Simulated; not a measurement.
System: ZrH₃.

Space group Pm-3m; the calculation finds a residual pressure of about −5 GPa at this fixed cell. The cell comes from a database of computed structures, not from a measurement.

```cif
data_structure
_symmetry_space_group_name_H-M 'P 1'
_symmetry_Int_Tables_number 1
_cell_length_a 3.1260
_cell_length_b 3.1260
_cell_length_c 3.1260
_cell_angle_alpha 90.000
_cell_angle_beta 90.000
_cell_angle_gamma 90.000
_cell_volume 30.55
loop_
_atom_site_label
_atom_site_type_symbol
_atom_site_fract_x
_atom_site_fract_y
_atom_site_fract_z
_atom_site_occupancy
Zr1 Zr 0.00000 0.00000 0.00000 1
H1 H 0.00000 0.50000 0.50000 1
H2 H 0.50000 0.00000 0.50000 1
H3 H 0.50000 0.50000 0.00000 1
```

Theory: DFT PBEsol, scalar-relativistic, plane waves, PAW.

### Which states lie at the band edges, or at the Fermi level if it is a metal?

The calculation finds no gap at the Fermi level.
The states at the Fermi level: Zr 4d (90 %) by Löwdin projection on a minimal orbital set; in space Zr about 70 % and H about 30 %. The two measures disagree here: the projection uses a minimal set of atomic orbitals, while the spatial cells share out diffuse density by volume.

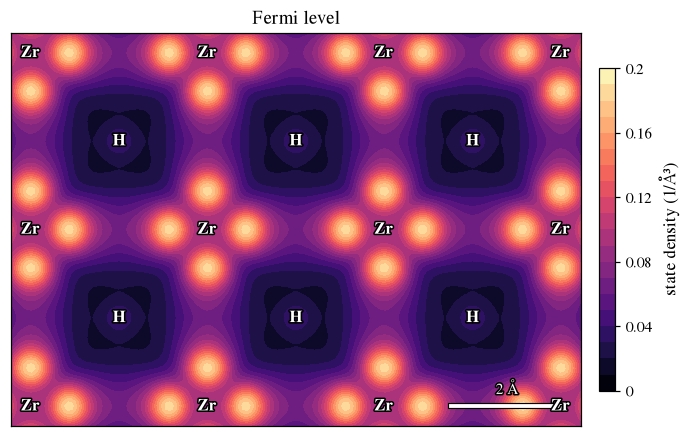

Computed densities of these states (window −0.25 to +0.25 eV about the Fermi level) on the (001) plane of the conventional cell.

The plotted fields are those of the smooth pseudo-waves, so they aren't physical inside the PAW spheres.

The run took 4 s on 1 thread of Arm Neoverse N1, with other jobs on the host, peak memory 0.31 GiB.
